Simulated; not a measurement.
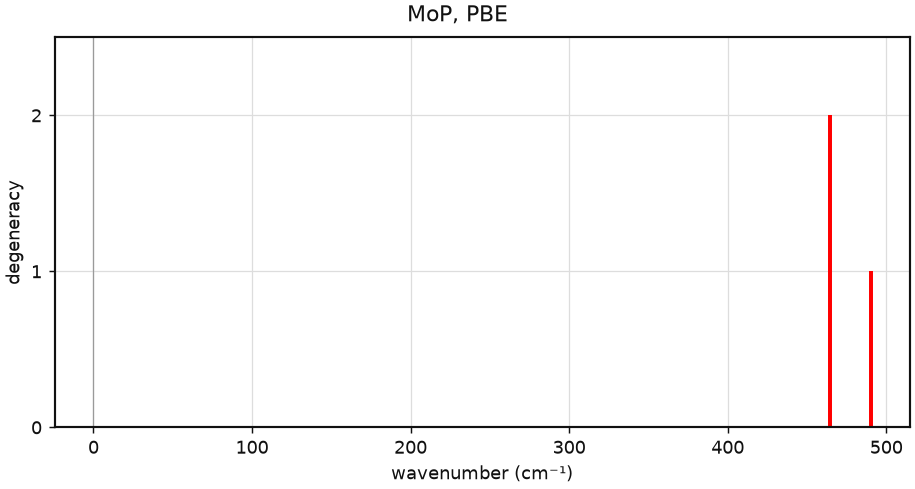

The plot gives the computed zone-centre optical phonon frequencies (the three acoustic modes are left out) for MoP, space group P-6m2 (No. 187).

Structure:
```xyz
2
Lattice="3.0834 0.0000 0.0000 -1.5417 2.6703 0.0000 0.0000 0.0000 3.1196" Properties=species:S:1:pos:R:3 pbc="T T T"
Mo    0.0000    0.0000    0.0000
P     0.0000    1.7802    1.5598
```

Computed with an electronic-structure code: harmonic phonon frequencies at the zone centre with atoms at rest in the given cell, without the long-range term of polar modes, the three translations left out, imaginary frequencies are negative; plane waves with PAW datasets, Γ-centred k mesh. Level: PBE, no spin polarisation.

wave cutoff 420 eV; k mesh 18×18×14; occupations Fermi–Dirac; smearing width 0.15 eV; pressure 35 GPa; phonon method linear response.

This calculation gives: highest mode 490.2 cm⁻¹ and lowest optical mode 464.3 cm⁻¹.

Now the cell is expanded by 5.4 % in volume, to 13.54 Å³/atom, with shape and atoms relaxed (pressure 18 GPa against 35). Predict the effect.

The highest mode falls from 490.2 to 446.1 cm⁻¹ (−9.0 %) and the lowest optical mode falls from 464.3 to 436.1 cm⁻¹ (−6.1 %). The shift of the highest mode amounts to a Grüneisen parameter of 1.78.

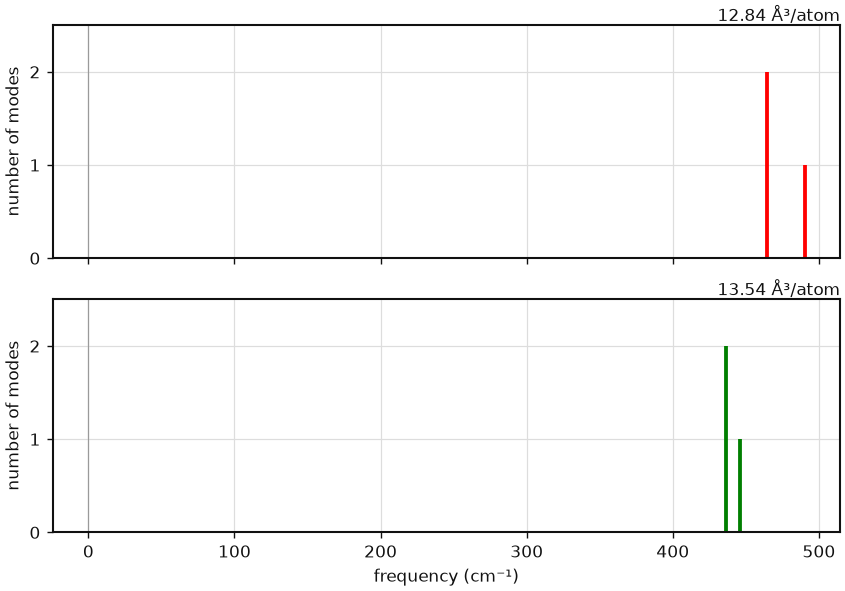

The two results together.

For both, limits of the calculation: metal sensitive to the k mesh.

Timing: of two timed runs behind this (PBE phonon), the shorter took 1.8 min of wall time and the longer 2 min, on one thread of AMD EPYC 7R43 (Zen 3). Launch command: `dft run input.yaml --threads 1 --pin off --max-ram 3072MiB --backend cpu --events-out ev --progress --plain --runs-dir out`. The hosts were shared, and the program was a development build.
